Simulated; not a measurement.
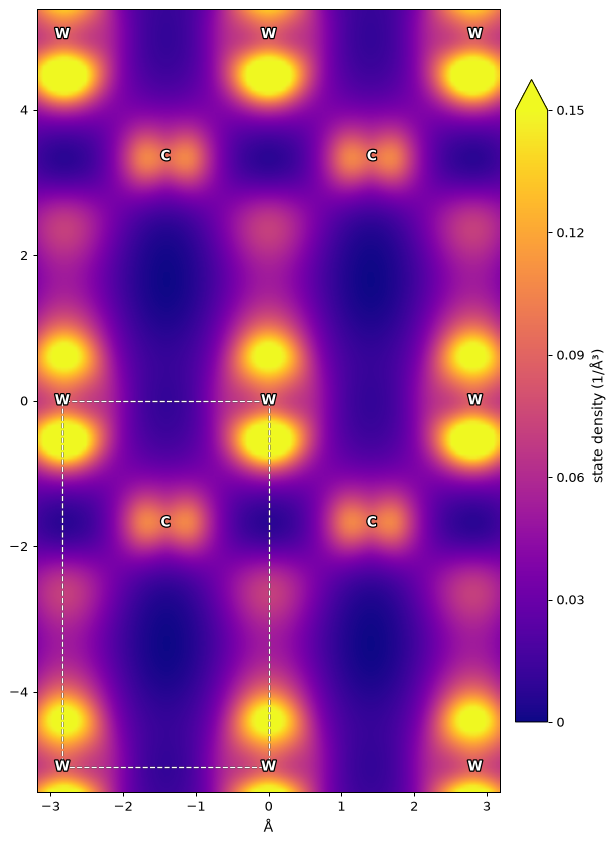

The picture shows: WC. Density of the Kohn–Sham states from −0.25 to +0.25 eV about the Fermi level (the states at the Fermi level), scaled to one electron a cell: a map on the (110) plane of the conventional cell.

Space group P-6m2; the calculation finds a residual pressure of about 5 GPa at this fixed cell. Spin-orbit coupling, left out here, splits and shifts the levels of such heavy elements, by tenths of an eV up to several eV.

All numbers below come from DFT PBE, scalar-relativistic, plane waves, PAW.

In a PAW calculation such maps are meaningful between the atoms, not at the nuclei.

### What is the character of these states?

Projected on a minimal set of atomic orbitals (Löwdin), they are W 5d (75 %) and C 2p (25 %).
- In space (atomic cells sized by Bader volumes) the density divides as W about 75 % and C about 25 %.
- It nearly vanishes midway along the shortest W–W contact.

Run times: of two timed runs behind this (inputs of 2 atoms), the shorter took 10 s of wall time and the longer 36 s, on one thread of Arm Neoverse N1. The hosts were shared, so the times are rough. The program was a development build.
